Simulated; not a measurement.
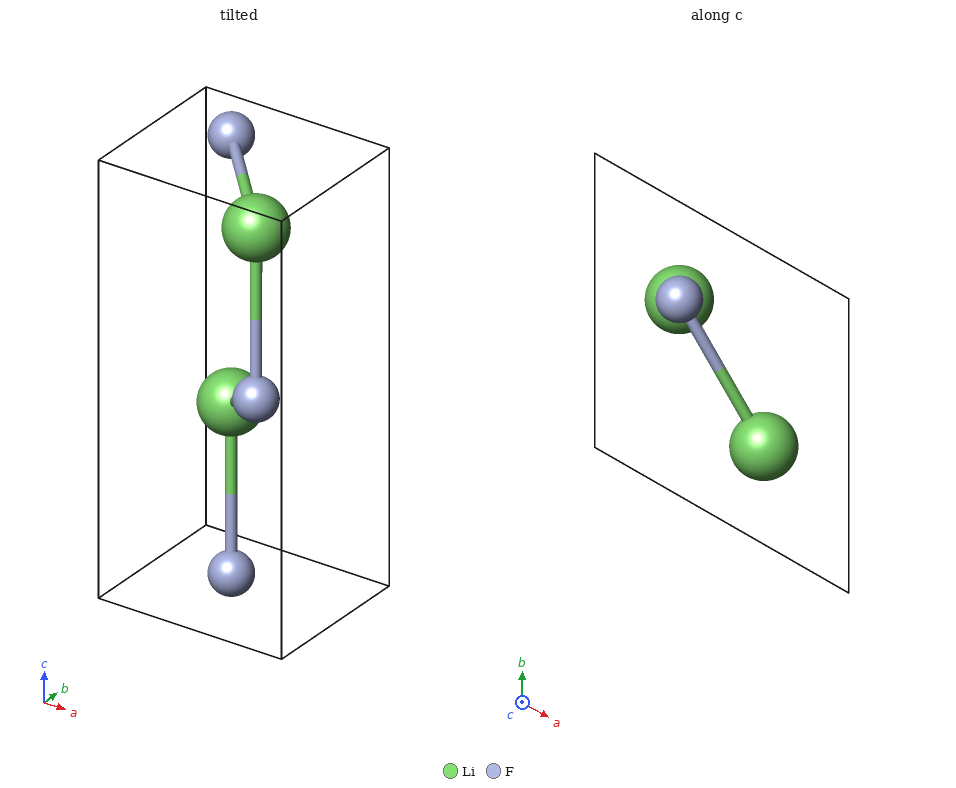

An orthographic ball-and-stick view of the structure, slightly off an axis and along the c axis. Thin lines show the unit cell, with boundary atoms drawn in all their periodic places.

LiF, a = 3.081 Å, b = 3.096 Å, c = 4.785 Å, α = 90.00°, β = 90.00°, γ = 119.84°. Strictly the space group is Cmc2_1 (No. 36, within 0.01 Å). It is a distorted form of a primitive hexagonal structure, space group P6_3mc (No. 186) within 0.25 Å: wurtzite. The initial geometry was a structure listed in the Materials Project. The cell was then strained or its atoms displaced on purpose. It went into a calculation with the program.

This one geometry was computed with an electronic-structure code (DFT, plane waves, PAW) at three levels of theory: HSE06, PBE and r2SCAN. It was relaxed with r2SCAN and then strained.

Question: Which level gives the highest pressure at this volume, and what does that say about its equilibrium volume?

Answer: Highest: PBE (2.6 GPa), which points to the largest equilibrium volume. Lowest, with the smallest volume: r2SCAN (-0.4 GPa). Levels within 0.5 GPa of each other can't be told apart.

Question: How does the band gap change with the level of theory?

Answer: PBE: a gap of 7.81 eV, direct; r2SCAN: a gap of 8.54 eV, direct; HSE06: a gap of 9.98 eV, direct.

Question: Collect the results in a table.

Answer:
| level | cutoff (eV) | k-mesh of the run's cell | gap (eV) | pressure (GPa) |
| --- | --- | --- | --- | --- |
| HSE06 | 420 | 6×6×4 | 9.98 | 0.4 |
| PBE | 420 | 12×12×6 | 7.81 | 2.6 |
| r2SCAN | 500 | 12×12×6 | 8.54 | -0.4 |

Gaps are taken on the k-mesh, the band path or extra points of each run.

Wall time of the runs with 4 atoms in the input: PBE single point, 2.9 s; r2SCAN single point, 5.5 s; HSE06 single point, 21 s. They ran on 4 threads of Arm Neoverse V1. Launch command: `dft run input.yaml --threads 4 --pin off --max-ram 4608MiB --backend cpu --events-out ev --progress --plain --runs-dir out`. The times give a sense of scale, and aren't a controlled comparison. The hosts were shared with other jobs. The program was a development build.
